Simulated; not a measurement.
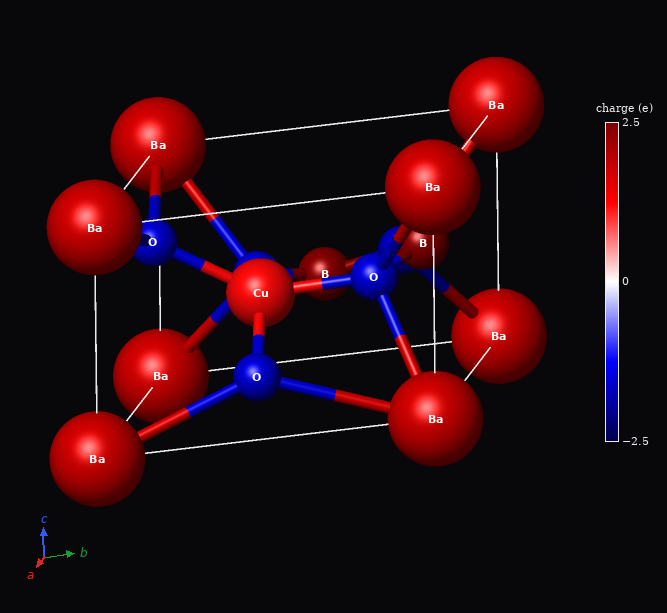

An orthographic ball-and-stick view of the structure, slightly off an axis. The simulation cell is outlined; an atom on or near a face, edge or corner is repeated at each equivalent position. The atoms of this BaCuB2O5 cell are coloured by their Bader charge.

All computed values are from the program, DFT, PAW plane waves, r2SCAN. Settings: E_cut = 500 eV, k-points on a 4×4×5 grid, Fermi-Dirac smearing of 0.1 eV, collinear spins. The state is ferromagnetic.

What charges do the elements carry?

Most positive: B; most negative: O. Charges: about Ba +1.7 e; Cu +1.2 e; B +2.4 e; O -1.7 to -1.5 e.

Origin: a structure as deposited in the Crystallography Open Database, scaled to 98.7 % of the listed volume; unrelaxed. It was run through an electronic-structure code as a DFT input.

At this level of theory the cell isn't at rest (force components up to 0.7 eV/Å), so its distances can differ from those at equilibrium, the more so the softer the solid, and its magnetic state may change on relaxation.

The run behind this (9 atoms in its input) took 69 s of wall time on 2 threads (processor not recorded). The program was a development build.
